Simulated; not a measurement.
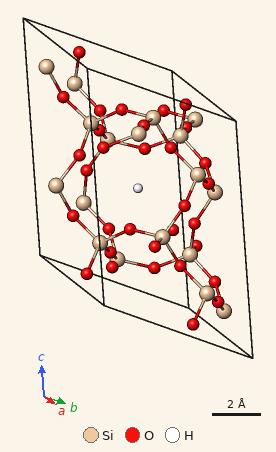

This is the input geometry for a relaxation of a defect cell of composition Si$_{16}$HO$_{32}$ (cell charge −1). The picture is a ball-and-stick view of the cell of the calculation (origin shifted), seen slightly off an axis.

Case: H interstitial, charge -1, atoms relaxed at the host's cell.

These are results of DFT PBE, scalar-relativistic, plane waves, PAW, not measurements.

Set-up: plane-wave cutoff 420 eV; k-point mesh 2 × 2 × 2; occupations gaussian; smearing width 0.01 eV; mesh shifted by (0.5, 0.5, 0.5); no spin polarisation; atoms relaxed in a fixed cell; force threshold 0.025 eV/Å; at most 45 steps.

```
CELL_PARAMETERS angstrom
2.50301 8.40414 -4.46072
2.50301 -8.40414 -4.46072
-10.09401 0.00000 0.04709
ATOMIC_POSITIONS crystal
Si 0.80404 0.86476 0.20361
Si 0.29958 0.36318 0.20168
Si 0.80532 0.86922 0.70475
Si 0.30617 0.36435 0.69921
Si 0.38266 0.94007 0.29530
Si 0.87932 0.44522 0.29838
Si 0.38496 0.94614 0.79632
Si 0.88457 0.44633 0.79708
Si 0.19553 0.12694 0.36555
Si 0.69125 0.63158 0.36802
Si 0.19796 0.13430 0.86667
Si 0.69798 0.63453 0.86710
Si 0.61735 0.05204 0.13128
Si 0.11014 0.54924 0.13325
Si 0.61834 0.05550 0.63165
Si 0.11974 0.55344 0.63231
O 0.30252 0.26694 0.04625
O 0.80090 0.75898 0.04859
O 0.30435 0.25865 0.54512
O 0.79796 0.76078 0.54839
O 0.49089 0.94576 0.45081
O 0.98493 0.44858 0.45356
O 0.49145 0.94778 0.95005
O 0.97966 0.44362 0.95308
O 0.00010 0.99589 0.33263
O 0.49441 0.50104 0.33185
O 0.00256 0.99966 0.83111
O 0.50234 0.49588 0.82786
O 0.50889 0.04483 0.22974
O 0.00757 0.55370 0.23592
O 0.51178 0.05163 0.73150
O 0.02168 0.55029 0.73983
O 0.28001 0.02400 0.32726
O 0.77419 0.52684 0.32907
O 0.28597 0.03401 0.83129
O 0.78854 0.53935 0.82513
O 0.74885 0.24921 0.16941
O 0.24866 0.74337 0.16848
O 0.74820 0.25181 0.66592
O 0.25072 0.74998 0.66793
O 0.69651 0.73663 0.26647
O 0.19664 0.22763 0.26069
O 0.69885 0.74332 0.76983
O 0.19881 0.23583 0.76210
O 0.72168 0.96923 0.17231
O 0.20453 0.45731 0.17298
O 0.72424 0.97500 0.67529
O 0.22217 0.46653 0.66412
H 0.37788 0.62244 0.00244
```

Q: What does the optimiser find from here?

A: The largest move is that of H49, 1.45 Å along [−1 −2 −2]. By element the largest moves are H 1.45 Å, O 0.55 Å, Si 0.26 Å. The cell stays as it was. Near-neighbour distances that change, for instance: Si4–H49 3.094 → 1.529 Å, Si4–O19 1.625 → 1.765 Å, Si4–O48 1.617 → 1.730 Å, Si4–O28 1.626 → 1.709 Å. New near contacts form, among them: Si4–H49 (3.09 → 1.53 Å). Among the angles between lasting bonds that change: Si4–O48–Si16 173.2° → 135.0°, Si8–O36–Si12 175.4° → 148.2°, O19–Si4–O48 109.8° → 88.0°. The energy falls by 1.882 eV per cell of the calculation in 18 accepted moves (19 points after the start). Largest force component: 1 eV/Å at the start, 0.013 eV/Å at the end. The line search rejected the trial step at point 13 of the run, counted from 0. The run took 3.9 min on 4 threads of Intel(R) Xeon(R) 6975P-C (Granite Rapids), on a shared host, peak memory 2.7 GiB.

After the run, drawn alike:

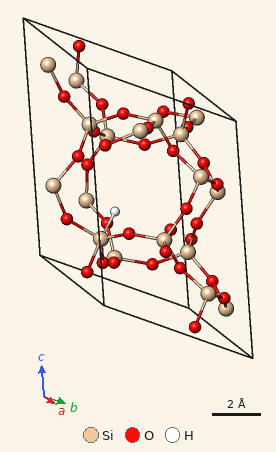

Limits of the set-up: the cell is charged, on a uniform background, and energies carry no finite-size correction.
